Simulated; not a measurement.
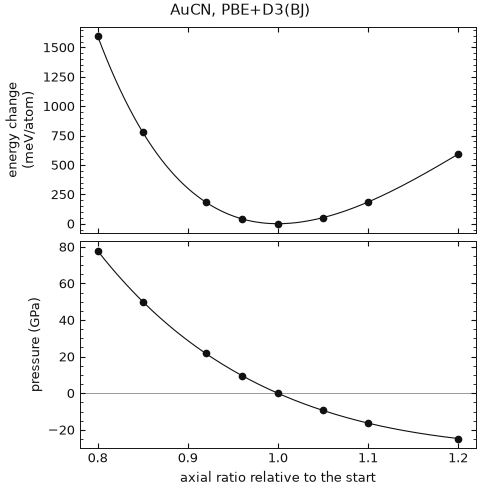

The plot gives the computed energy change and pressure against relative axial ratio for AuCN, space group P6mm (No. 183).

Cell as given: a = 3.378 Å, b = 3.378 Å, c = 5.083 Å, α = 90.00°, β = 90.00°, γ = 120.00°; 3 atoms.

Computed with an electronic-structure code: deformation of a crystal at fixed volume, lengths along the axis scaled against those across it, fractional coordinates fixed, by plane-wave density functional theory with PAW datasets, free energies less that of the undisturbed cell, pressure positive in compression; scalar-relativistic. Level: PBE with D3(BJ), no spin polarisation.

- wave cutoff: 420 eV
- k mesh: 12×12×6
- occupations: Gaussian
- smearing width: 0.05 eV
- k shift: (0, 0, 0) (mesh steps)
- start: relaxed
- path: axial
- axis direction: (0, 0, 1) (Cartesian unit vector)

The numbers behind the figure:

```csv
axial ratio relative to the start,energy change (meV/atom),pressure (GPa)
0.80,1597,78
0.85,779,50
0.92,184,22
0.96,41,10
1.00,0,0
1.05,52,-9
1.10,184,-16
1.20,592,-25
```

Note: atoms far too close at some points of the scan; the atomic fractions, and in a volume scan the shape, are frozen while scaling, which makes layered, chain and framework solids too stiff.

Timing: 8 of the runs behind this (PBE+D3(BJ) single point; inputs of 3 atoms) took 6.4 to 7.6 s of wall time each (median 7.2 s), on one thread (processor not recorded). The program was a development build.
